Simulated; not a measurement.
Input of the run:

```
crystal:
  lattice:
    - [4.6340865289, 0.0, 0.0]
    - [-2.3170432644, 4.0132366573, 0.0]
    - [0.0, 0.0, 7.5962968561]
  atoms:
    - { symbol: Cd, position: [0.3333333333, 0.6666666667, 0.0002658319] }
    - { symbol: Cd, position: [0.6666666667, 0.3333333333, 0.5002658319] }
    - { symbol: Te, position: [0.3333333333, 0.6666666667, 0.3747341681] }
    - { symbol: Te, position: [0.6666666667, 0.3333333333, 0.8747341681] }
kpoints:
  mp_grid: { grid: [6, 6, 2] }
hamiltonian:
  xc: pbe
scf:
  occupations: { method: fixed }
  n_extra_bands: 5
output:
  forces: true
  stress: true
  eigenvalues: true
```

Command:
```bash
dft run input.yaml --threads 4 --pin off --max-ram 4608MiB --backend cpu --events-out ev --progress --plain --runs-dir out
```

Predict the main features of the density of states.

There is a gap; over the k points computed it is 0.70 eV (direct among those points). The upper group of valence states starts about 4.2 eV under the valence-band top (which lies at −0.3 eV on this axis), with a gap beneath it; it holds about 12 electrons a cell. Within the window shown, the tallest peak of the filled states lies 1.2 eV under the valence-band top, at about 7.6 states per eV and cell.

Spin-orbit coupling is left out, which matters for Te.

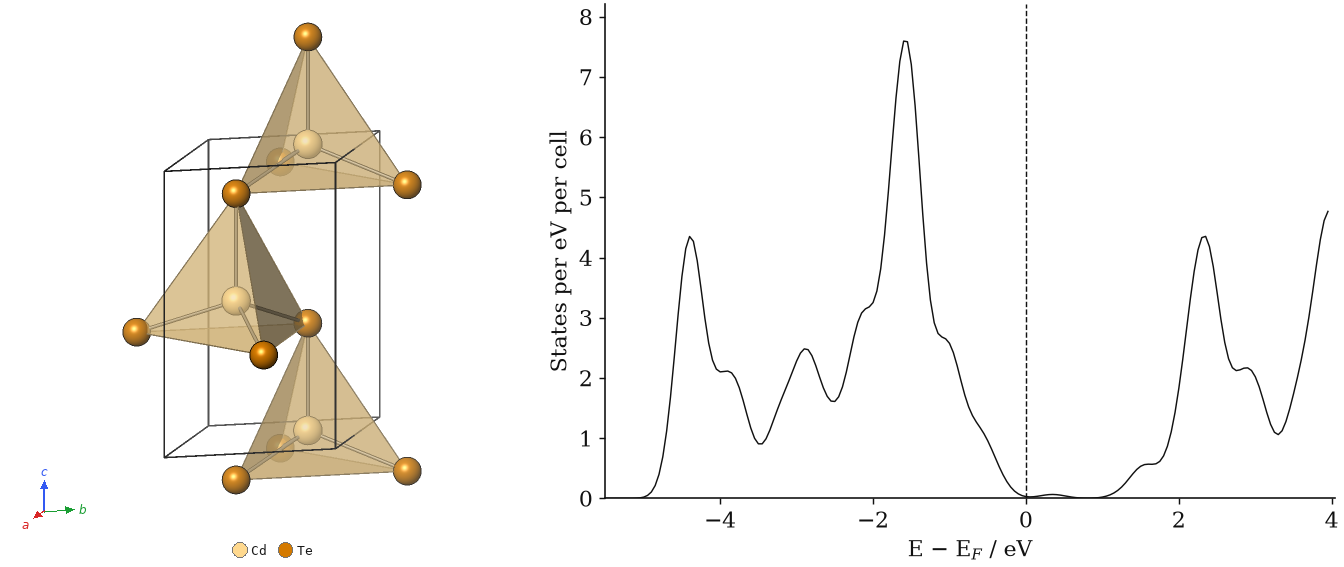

Density of states, beside the structure. Energies are counted from the Fermi level, put mid-gap where there is a gap. The curve is built from the levels of the k mesh with Gaussians 0.4 eV wide, which also blur the band edges.

Cost: the PBE single point behind this (4 atoms in its input) took 3.3 s of wall time on 4 threads of Arm Neoverse N1. The host was shared with other jobs. The program was a development build.
